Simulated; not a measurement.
System: BaZrO₃, space group I4/mcm (No. 140).

Input of the run:
```
crystal:
  lattice:
    - [-2.9485846384, 2.9485846384, 4.1902145256]
    - [2.9485846384, -2.9485846384, 4.1902145256]
    - [2.9485846384, 2.9485846384, -4.1902145256]
  atoms:
    - { symbol: Ba, position: [0.75, 0.25, 0.5] }
    - { symbol: Ba, position: [0.25, 0.75, 0.5] }
    - { symbol: Zr, position: [0.0, 0.0, 0.0] }
    - { symbol: Zr, position: [0.5, 0.5, 0.0] }
    - { symbol: O, position: [0.75, 0.75, 0.0] }
    - { symbol: O, position: [0.25, 0.25, 0.0] }
    - { symbol: O, position: [0.2260410424, 0.7260410424, 0.9520820848] }
    - { symbol: O, position: [0.7739589576, 0.2739589576, 0.0479179152] }
    - { symbol: O, position: [0.7260410424, 0.7739589576, 0.5] }
    - { symbol: O, position: [0.2739589576, 0.2260410424, 0.5] }
kpoints:
  mp_grid: { grid: [6, 6, 6] }
hamiltonian:
  xc: pbesol
scf:
  occupations: { method: fixed }
phonons:
  method: dfpt
  dielectric: true
  qpoints: [[0, 0, 0]]
  rigid_motions: translations
```

Run as:
```bash
dft run input.yaml --threads 4 --pin off --max-ram 6451MiB --backend cpu --events-out ev --progress --plain --runs-dir out
```

How it was computed, with an electronic-structure code: perturbation theory at the zone centre of a relaxed insulator, optical modes (intensities summed over a level), dielectric tensors and Born charges, a negative frequency is imaginary, spin-unpolarised plane waves. Level: PBEsol.

- periodic directions: 3
- potentials: PAW
- wave cutoff: 420 eV
- k mesh: 6×6×6

Describe the result: the infrared spectrum of the zone-centre phonons.

The strongest infrared line is at 490.0 cm⁻¹, followed by 189.7 (74 % of it), 192.1 (70 % of it) and 103.9 (58 % of it).

```
frequency (cm⁻¹)  degeneracy  infrared ((debye/Å)²/amu)
            26.1           2                          0
           100.6           2                          0
           103.9           2                       44.1
           104.0           1                          0
           109.3           1                          0
           113.2           1                       21.4
           189.7           2                       55.9
           192.1           1                       53.2
           193.6           2                       42.3
           201.9           1                          0
           300.1           1                          0
           301.2           2                       2.86
           354.4           2                          0
           356.8           1                          0
           490.0           2                       75.8
           492.9           1                       37.9
           531.2           1                          0
           532.6           1                          0
           787.9           1                          0
```

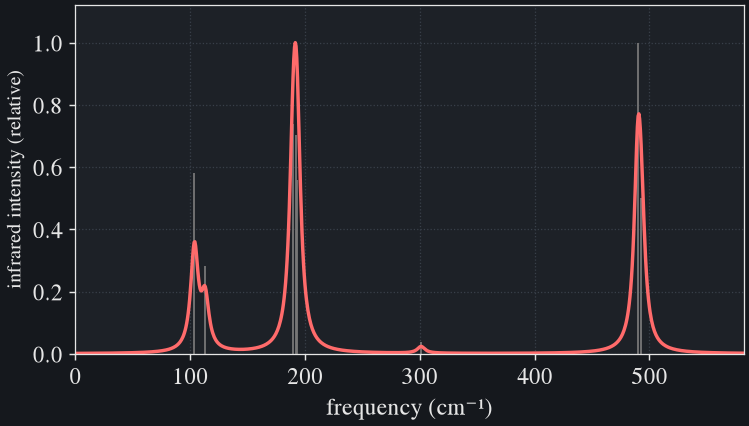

Lines are broadened by Lorentzians of 8 cm⁻¹ full width; the spectrum is scaled to its strongest line. These are zero-field (TO) frequencies; inactive modes don't show.

Cost: the PBEsol phonon run behind this took 15 min (wall time) on 4 threads of Intel Xeon at 2.5 GHz (Skylake/Cascade Lake), with a peak memory of 3.7 GiB. The host was shared, and the program was a development build.
